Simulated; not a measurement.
BN, space group Fmm2 (No. 42), a = 2.496 Å, b = 5.946 Å, c = 4.308 Å, α = 90.00°, β = 90.00°, γ = 90.00°

```json
{"site": "B", "Wyckoff": "4a", "x": "0.5000", "y": "0.0000", "z": "0.5002"}
{"site": "N", "Wyckoff": "4a", "x": "0.5000", "y": "0.0000", "z": "0.1665"}
```

Source: coordinates from a relaxation at fixed volume with the program, DFT PBE+D3(BJ), scalar-relativistic, plane waves, PAW.

> Describe the coordination of B.

BN3: an essentially ideal trigonal plane (coordination number 3, S = 0.00; next best trigonal pyramid, S = 3.0). Bonds: 3 × B–N 1.44 Å. The next neighbour, not counted, lies at 2.49 Å.

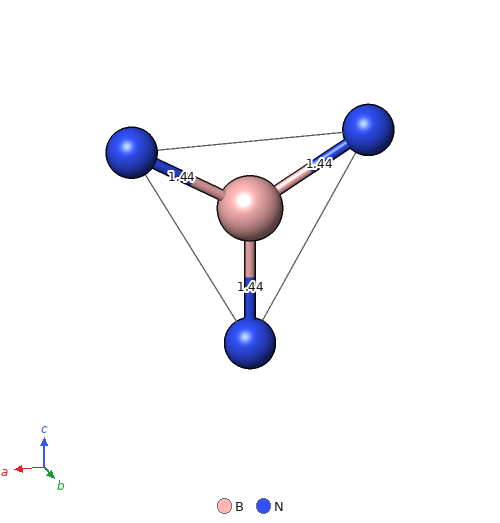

The polyhedron about B. The shape measure S (0 to 100) is the computed least-squares distance from an ideal polyhedron; S = 0 means ideal.

Time and hardware: the PBE+D3(BJ) fixed-volume relaxation behind this (2 atoms in its input) needed 16 s of wall time on one thread of Intel Xeon 6975P-C (Granite Rapids). The host was shared, so the time is rough. The program was a development build.
